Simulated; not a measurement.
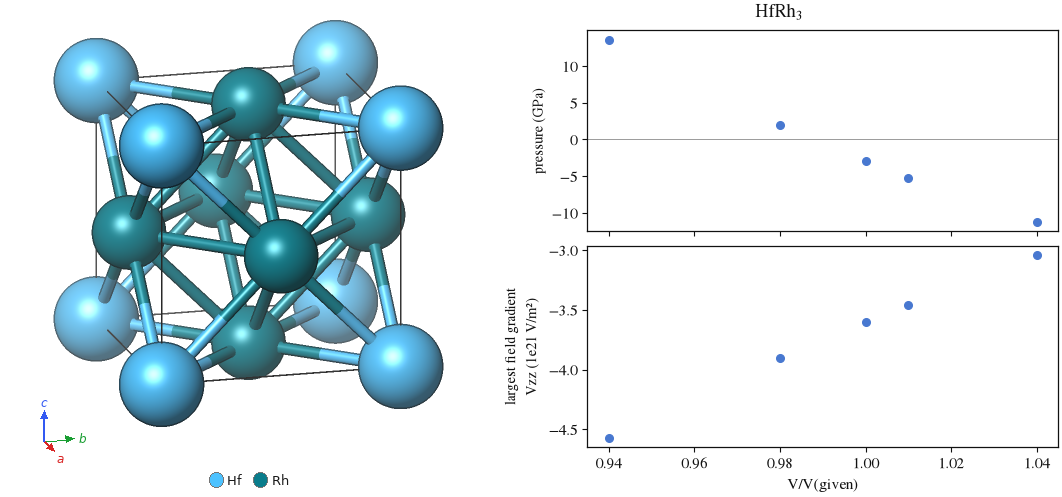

The picture above shows the pressure and largest field gradient Vzz against V/V(given) for HfRh₃, space group Pm-3m (No. 221). The conventional cell is drawn beside the plot.

The given structure:
```
CELL_PARAMETERS angstrom
3.91100 0.00000 0.00000
0.00000 3.91100 0.00000
0.00000 0.00000 3.91100
ATOMIC_POSITIONS crystal
Hf 0.00000 0.00000 0.00000
Rh 0.00000 0.50000 0.50000
Rh 0.50000 0.00000 0.50000
Rh 0.50000 0.50000 0.00000
```

How it was computed, with an electronic-structure code: periodic Kohn-Sham DFT of a crystal at fixed atoms, scaled to the stated factor times the given cell; pressure positive in compression. Level: PBEsol.

- method: all-electron PAW
- relativity: scalar
- k mesh: 9×9×9
- occupations: Fermi–Dirac
- smearing width: 0.05 eV
- nucleus: Gaussian

V(given) is 14.96 Å³/atom.

Question: How does the pressure vary with V/V(given)?

Answer: It falls from 13.6 GPa at V/V(given) 0.94 to −11.2 GPa at 1.04, and changes sign near 0.99.

Question: Read off the course of the largest field gradient Vzz.

Answer: It rises from −4.572 1e21 V/m² at V/V(given) 0.94 to −3.045 1e21 V/m² at 1.04.

Caveats: field gradient without spin-orbit coupling on heavy atoms; no gap: field gradients move with the k mesh; no spin-orbit coupling on heavy atoms.

Time and hardware: 5 timed runs behind this (inputs of 4 atoms) took 36 to 74 s of wall time each (median 38 s), on one thread of Arm Neoverse V1. Launch command: `dft run input.yaml --threads 1 --pin off --max-ram 4096MiB --backend cpu --events-out ev --progress --plain --runs-dir out`. The hosts were shared, so the times are rough. The program was a development build.
